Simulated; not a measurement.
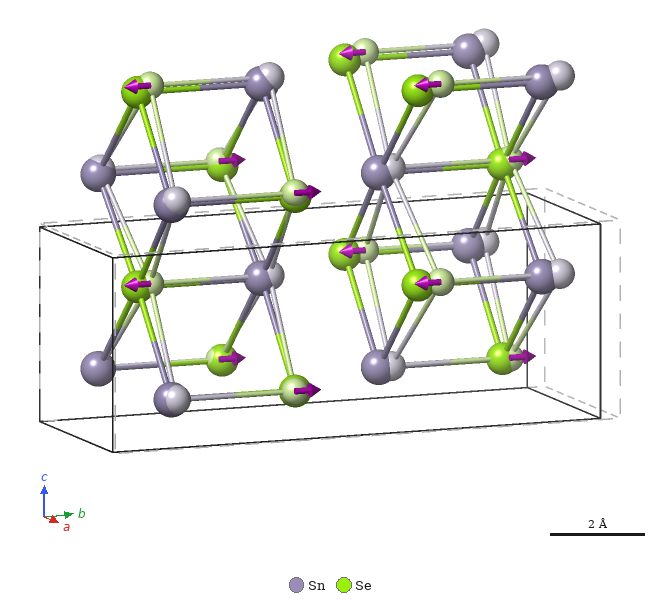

A symmetric starting cell of SnSe, drawn pale, and a changed version of it, drawn solid. The purple arrows show how the atoms are displaced (without the part that the change of the cell carries along), magnified 3 times. Besides, the cell is strained by −1.9 % along c, −3.3 % along a, −3.5 % along b (volume −8.3 %). Style: ball-and-stick. Shown: the conventional cell (2 times the calculation's cell), repeated 1 × 1 × 2 with one cell outlined, slightly off an axis. Lengths and directions refer to the drawn axes.

All numbers below come from an electronic-structure code, DFT PBEsol, scalar-relativistic, plane waves, PAW. Set-up: plane-wave cutoff 420 eV; k-point mesh 8 × 8 × 6; occupations gaussian; smearing width 0.02 eV; no spin polarisation.

**Describe the displacements and the computed response.**

The Se atoms are displaced by 0.20 Å relative to the cell. No relaxation follows. The starting cell wasn't computed here and needn't be at equilibrium, so the pressure needn't be due to the change alone. The pressure is −0.2 GPa (not all of it need come from the change, since the unchanged cell can be under pressure at this level too). The principal stresses (compression positive) are 0.4 GPa along c, 0.3 GPa along a, −1.3 GPa along b. The largest forces, 0.71 eV/Å, act on 2 Se atoms of the calculation's cell. The forces mostly point back along the displacements (cosine −0.81). Near-neighbour distances before and after: Se–Sn 2.762 → 2.869 Å, Se–Sn 3.063 → 2.973 Å. The space group stays Cmcm (No. 63).

The PBEsol single point behind this (4 atoms in its input) needed 34 s (wall time) on one thread (processor not recorded). Launch command: `dft run input.yaml --threads 1 --pin off --max-ram 1331MiB --backend cpu --events-out ev --progress --plain --runs-dir out`. The program was a development build.
